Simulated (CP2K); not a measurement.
## TaN: 6 runs along one coordinate

System: TaN (Fm-3m, 2 atoms in the cell).
Method: Kohn-Sham DFT of a periodic cell, PBEsol, GTH-PBE with UZH-TZVP basis, no spin polarisation (CP2K 2026.2).

The 6 runs differ only in the geometry, by an even scaling of the cell at fixed fractional positions. The structure derives from a Materials Project entry.

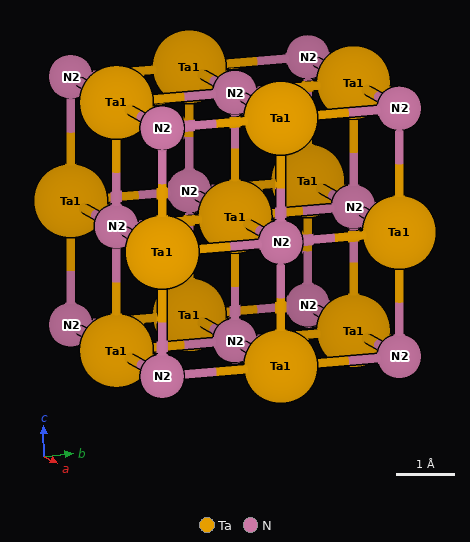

Figure 1. The structure of run 4 (ball-and-stick view of the cell 4 times as large as that of the calculation, set on its symmetry axes, seen slightly off an axis; atoms are numbered from 1 in the order of the input).

## Input of run 4
```
&GLOBAL
  PROJECT tan_eos
  RUN_TYPE ENERGY_FORCE
  PRINT_LEVEL LOW
&END GLOBAL
&FORCE_EVAL
  METHOD QS
  STRESS_TENSOR ANALYTICAL
  &DFT
    BASIS_SET_FILE_NAME BASIS_MOLOPT_UZH
    POTENTIAL_FILE_NAME POTENTIAL_UZH
    WFN_RESTART_FILE_NAME previous-RESTART.kp
    &MGRID
      CUTOFF 450
      REL_CUTOFF 60
      NGRIDS 4
    &END MGRID
    &QS
      METHOD GPW
      EPS_DEFAULT 1.0E-10
    &END QS
    &KPOINTS
      SCHEME MONKHORST-PACK 10 10 10
      GAMMA_CENTERED T
      SYMMETRY T
      SYMMETRY_BACKEND SPGLIB
    &END KPOINTS
    &SCF
      SCF_GUESS RESTART
      EPS_SCF 1.0E-6
      MAX_SCF 100
      ADDED_MOS 13
      CHOLESKY OFF
      EPS_EIGVAL 1.0E-7
      &DIAGONALIZATION ON
        ALGORITHM STANDARD
      &END DIAGONALIZATION
      &MIXING ON
        METHOD BROYDEN_MIXING
        ALPHA 0.4
        BETA 1.5
        NBUFFER 8
      &END MIXING
      &SMEAR ON
        METHOD FERMI_DIRAC
        ELECTRONIC_TEMPERATURE [K] 580.226
      &END SMEAR
    &END SCF
    &XC
      &XC_FUNCTIONAL
        &GGA_X_PBE_SOL
        &END GGA_X_PBE_SOL
        &GGA_C_PBE_SOL
        &END GGA_C_PBE_SOL
      &END XC_FUNCTIONAL
    &END XC
    &PRINT
      &KPOINTS ON
      &END KPOINTS
      &MULLIKEN ON
      &END MULLIKEN
      &MO ON
        ENERGIES T
        OCCUPATION_NUMBERS T
        &EACH
          QS_SCF 0
        &END EACH
        ADD_LAST NUMERIC
      &END MO
    &END PRINT
  &END DFT
  &SUBSYS
    &CELL
      ABC 3.1479940643 3.1479940642 3.1479940642
      ALPHA_BETA_GAMMA 59.9999999999 60.0000000000 60.0000000004
      PERIODIC XYZ
    &END CELL
    &COORD
      SCALED
      Ta  0.5000000000 0.5000000000 0.5000000000
      N   0.0000000000 0.0000000000 0.0000000000
    &END COORD
    &KIND Ta
      BASIS_SET TZVP-MOLOPT-PBE-GTH-q13
      POTENTIAL GTH-PBE-q13
    &END KIND
    &KIND N
      BASIS_SET TZVP-MOLOPT-PBE-GTH-q5
      POTENTIAL GTH-PBE-q5
    &END KIND
    &PRINT
      &ATOMIC_COORDINATES ON
      &END ATOMIC_COORDINATES
      &CELL ON
      &END CELL
      &SYMMETRY ON
      &END SYMMETRY
    &END PRINT
  &END SUBSYS
  &PRINT
    &FORCES ON
    &END FORCES
    &STRESS_TENSOR ON
    &END STRESS_TENSOR
  &END PRINT
&END FORCE_EVAL
```

Command:
```bash
OMP_NUM_THREADS=1 cp2k.psmp -i tan_eos.inp -o tan_eos.out
```

Lattice vectors (Å) and fractional positions of run 4:
```
   3.147994    0.000000    0.000000
   1.573997    2.726243    0.000000
   1.573997    0.908748    2.570326
Ta  0.500000  0.500000  0.500000
N   0.000000  0.000000  0.000000
```

Run 3 has the same physical settings and fractional positions; its lattice vectors (Å) are:
```
   3.106294    0.000000    0.000000
   1.553147    2.690129    0.000000
   1.553147    0.896710    2.536278
```

## Results, with one run withheld

| run | volume per atom (Å³) | free energy per atom, from the lowest run given (meV) | pressure (GPa) |
| --- | --- | --- | --- |
| 1 | 10.164 | 5.22 | 7.84 |
| 2 | 10.381 | 0.00 | 0.03 |
| 3 | 10.597 | ? | ? |
| 4 | 11.030 | 40.32 | −18.82 |
| 5 | 11.246 | 69.15 | −23.82 |
| 6 | 11.462 | 104.38 | −28.29 |

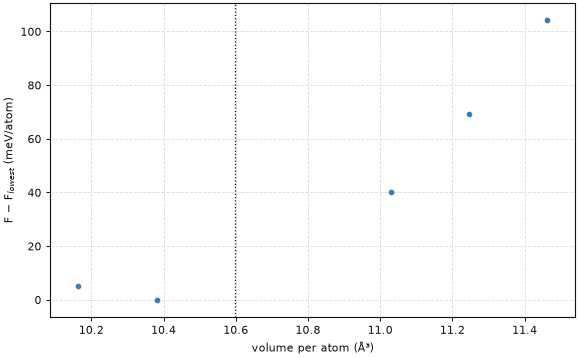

Figure 2. Free energy per atom of the runs given; the dotted line marks run 3.

Fit the runs given and predict run 3.

A cubic polynomial in V^(−2/3) (the Birch–Murnaghan form), fitted to the 5 runs given, misses them by at most 0.01 meV per atom. With x = V^(−2/3) − 0.20420 Å⁻², it reads F = 20.561 − 6903.5 x + 5.7636e+05 x² + 5.3441e+05 x³ (meV per atom). At run 3 it gives 4.80 meV per atom, and the run itself gives 4.76. The slope of the fit gives a pressure −dF/dV of −6.99 GPa there, and the run prints −6.96 GPa. The fit has its minimum at 10.381 Å³ per atom, where V d²F/dV² gives 355 GPa: the bulk modulus at this level, since symmetry fixes the shape and the positions.

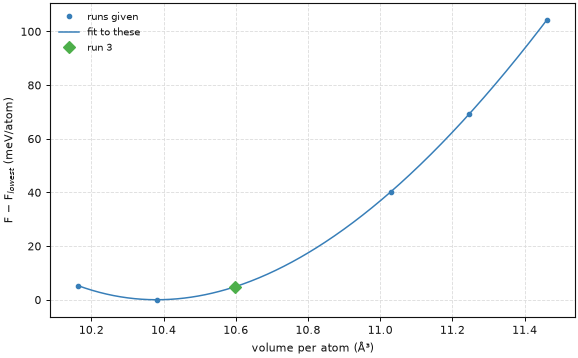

Figure 3. The fit and the withheld run.

## Some lines of the output (run 3)
```
[...]
 CELL_REF| Volume [angstrom^3]:                                        21.193985
                        Smear method:                                FERMI_DIRAC
  Step     Update method      Time    Convergence         Total energy    Change
  Fermi energy:                                                 0.60451481358977
  Total energy:                                               -68.10691139783785
  Total energy (extrapolated to T->0):                        -68.10681706494515
 MO| E(Fermi):            0.604515 a.u.         16.449685 eV
 MO| Band gap:            0.174435 a.u.          4.746626 eV
 MO| Band gap:            0.225963 a.u.          6.148773 eV
 MO| Band gap:            0.246797 a.u.          6.715701 eV
 MO| Band gap:            0.250311 a.u.          6.811313 eV
 MO| Band gap:            0.215922 a.u.          5.875527 eV
 MO| Band gap:            0.184675 a.u.          5.025261 eV
 MO| Band gap:            0.221116 a.u.          6.016871 eV
```

Notes: Spin–orbit coupling is left out, which matters for Ta.

Timing: 6 timed runs behind this (PBEsol single point; inputs of 2 atoms) took 91 s to 3.2 min of wall time each (median 1.8 min), on one thread of Arm Neoverse V2. The hosts were shared, so the times are rough.
